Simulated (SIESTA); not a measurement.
**Energy of BP along an even scaling of the cell**

System: BP (F-43m, 2 atoms in the cell).
Method: Kohn-Sham DFT of a periodic cell, PBE, PseudoDojo 0.4 standard, converted to PSML, no spin polarisation (SIESTA 5.4.2).

The 7 runs differ only in the geometry, by an even scaling of the cell at fixed fractional positions. The structure derives from an entry of the Crystallography Open Database.

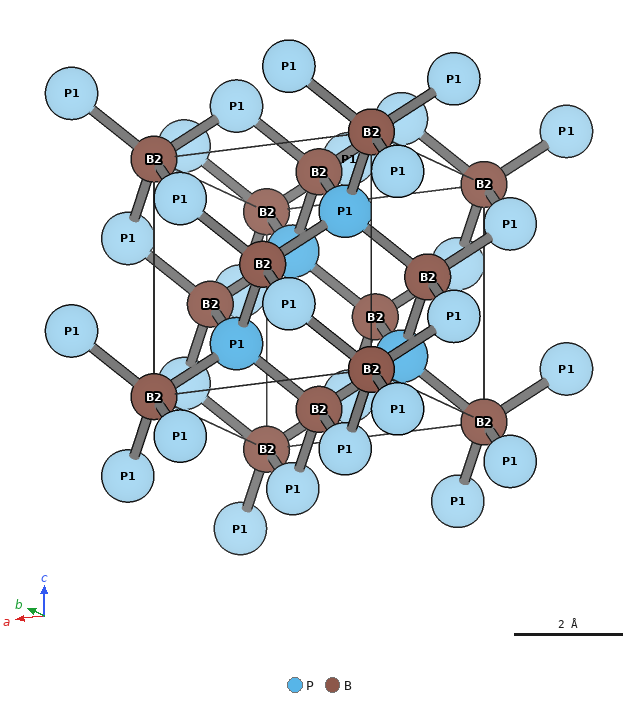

Figure 1. The structure of run 4 (ball-and-stick view of the cell 4 times as large as that of the calculation, set on its symmetry axes, seen at an oblique angle; neighbours outside the cell are drawn fainter; atoms are numbered from 1 in the order of the input).

**Input of run 4**
```
SystemName                      BP
SystemLabel                     BP
NumberOfSpecies                 2
NumberOfAtoms                   2
%block ChemicalSpeciesLabel
  1  15 P
  2   5 B
%endblock ChemicalSpeciesLabel

LatticeConstant                 1.0 Ang
%block LatticeVectors
     0.0000000000     2.2690000000     2.2690000000
     2.2690000000     0.0000000000     2.2690000000
     2.2690000000     2.2690000000     0.0000000000
%endblock LatticeVectors
AtomicCoordinatesFormat         Ang
%block AtomicCoordinatesAndAtomicSpecies
     3.4035000000     3.4035000000     3.4035000000  1
     0.0000000000     0.0000000000     0.0000000000  2
%endblock AtomicCoordinatesAndAtomicSpecies

%block kgrid.MonkhorstPack
   10   0   0  0.0
    0  10   0  0.0
    0   0  10  0.0
%endblock kgrid.MonkhorstPack
XC.Functional                   GGA
XC.Authors                      PBE
PAO.BasisSize                   DZP
PAO.EnergyShift                 0.003 Ry
Mesh.Cutoff                     500 Ry
OccupationFunction              FD
ElectronicTemperature           0.05 eV
MaxSCFIterations                120
SCF.MustConverge                false
SCF.Mixer.Method                Pulay
SCF.Mixer.Weight                0.25
SCF.Mixer.History               8
SCF.DM.Tolerance                5.0e-05
SCF.H.Tolerance                 1.0e-03 eV
WriteForces                     true
Charge.Mulliken                 end
```

Command:
```bash
siesta BP.fdf > BP.out 2>&1
```

Run 3 differs from it as follows:
```diff
-     0.0000000000     2.2690000000     2.2690000000
-     2.2690000000     0.0000000000     2.2690000000
-     2.2690000000     2.2690000000     0.0000000000
+     0.0000000000     2.2537713532     2.2537713532
+     2.2537713532     0.0000000000     2.2537713532
+     2.2537713532     2.2537713532     0.0000000000
-     3.4035000000     3.4035000000     3.4035000000  1
+     3.3806570298     3.3806570298     3.3806570298  1
```

**Results, with one run withheld**

```csv
run,volume per atom (Å³),"free energy per atom, from the lowest run given (meV)",pressure (GPa),gap on the mesh (eV)
1,10.981,48.06,16.32,1.21
2,11.214,27.48,11.97,1.23
3,11.448,?,?,?
4,11.682,3.98,4.41,1.28
5,11.915,0.00,1.10,1.30
6,12.149,0.68,−1.96,1.32
7,12.383,5.58,−4.69,1.35
```

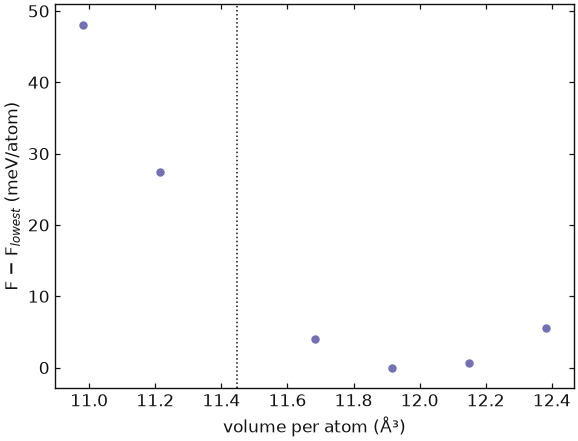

Figure 2. Free energy per atom of the runs given; the dotted line marks run 3.

Estimate the energy of run 3 from the others.

A cubic polynomial in V^(−2/3) (the Birch–Murnaghan form), fitted to the 6 runs given, misses them by at most 0.03 meV per atom. With x = V^(−2/3) − 0.19400 Å⁻², it reads F = 3.3935 + 2295.3 x + 3.6053e+05 x² − 2.8762e+05 x³ (meV per atom). At run 3 it gives 12.95 meV per atom, and the run itself gives 12.97. The slope of the fit gives a pressure −dF/dV of 8.00 GPa there, and the run prints 8.01 GPa. The fit has its minimum at 11.996 Å³ per atom, where V d²F/dV² gives 157 GPa: the bulk modulus at this level, since symmetry fixes the shape and the positions. The gap on the mesh goes, without turning, from 1.21 eV in run 1 to 1.35 eV in run 7; run 3 has 1.25 eV. These are gaps of this functional on this mesh, which can miss the band edges; they aren't the measured gap.

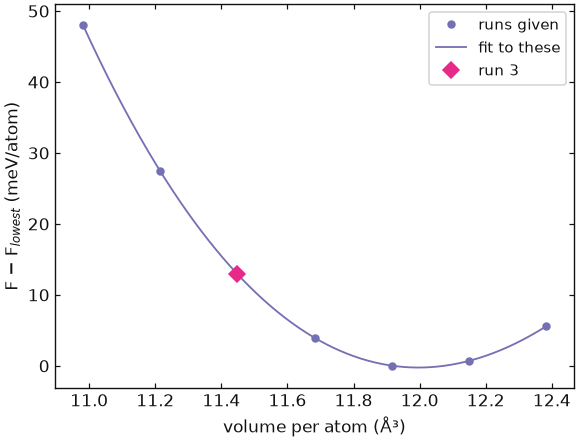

Figure 3. The fit and the withheld run.

**Some lines of the output (run 3)**
```
[...]
outcell: Cell volume (Ang**3)        :     22.8960
stepf: Fermi-Dirac step function
siesta: Etot    =      -268.468199
siesta: FreeEng =      -268.468199
        iscf     Eharris(eV)        E_KS(eV)     FreeEng(eV)     dDmax    Ef(eV) dHmax(eV)
siesta: E_KS(eV) =             -269.0007
siesta: E_KS - E_eggbox =      -269.0007
siesta: Etot    =      -269.000653
siesta: FreeEng =      -269.000653
siesta:         Fermi =      -5.256580
siesta: Cell volume =         22.895997 Ang**3
    Orbital volume contribution        =           1.779710 eV
```

Notes: Points of doubt noted for this run: mulliken charges of long orbitals. With a small basis of atomic orbitals these values can differ much from converged plane-wave results.

Timing: 7 timed runs behind this (PBE single point; inputs of 2 atoms) needed 59 to 73 s of wall time each (median 68 s), on one thread of Arm Neoverse N1. Launch command of the longest: `siesta < BP.fdf > BP.out 2>&1`. The hosts were shared, so the times are rough.
